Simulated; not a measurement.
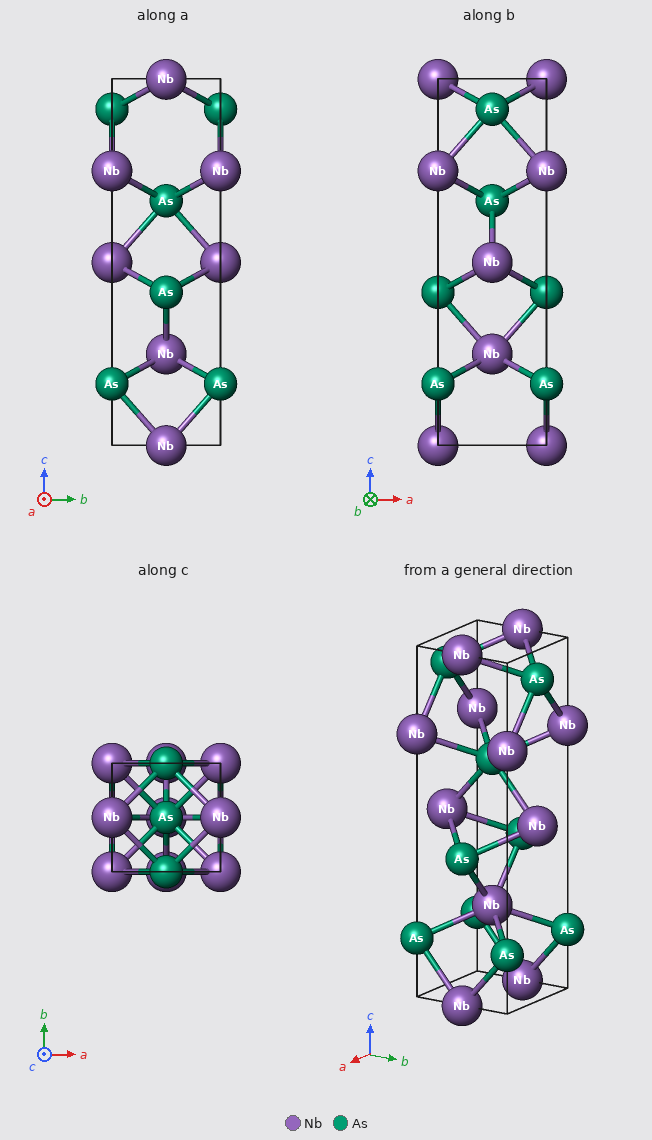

An orthographic ball-and-stick view of the structure, along the a axis, along the b axis, along the c axis and from a general direction. The edges of the conventional unit cell are marked.

Which compound is drawn?

NbAs. The cell holds 4 Nb, 4 As, counting shared atoms by their share.

Which Bravais lattice does it have?

Body-centred tetragonal.

What space-group symmetry does the structure have?

I4_1md (No. 109), with Nb on 4a and As on 4a.

What lies around As?

Six Nb in a trigonal prismatic arrangement.

What kind of network do the bonds form?

The bonds build a three-dimensional framework.

Origin of the cell: a structure as deposited in the Crystallography Open Database. Earlier steps of the study may have refined or changed the cell and positions. It was set up as input for a calculation with the program.

The PBEsol elastic-constant run behind this (4 atoms in its input) was stopped at its time limit after 16 min of wall time on one thread of Arm Neoverse V2, with a peak memory of 2 GiB. The host was shared with other jobs. The program was a development build.
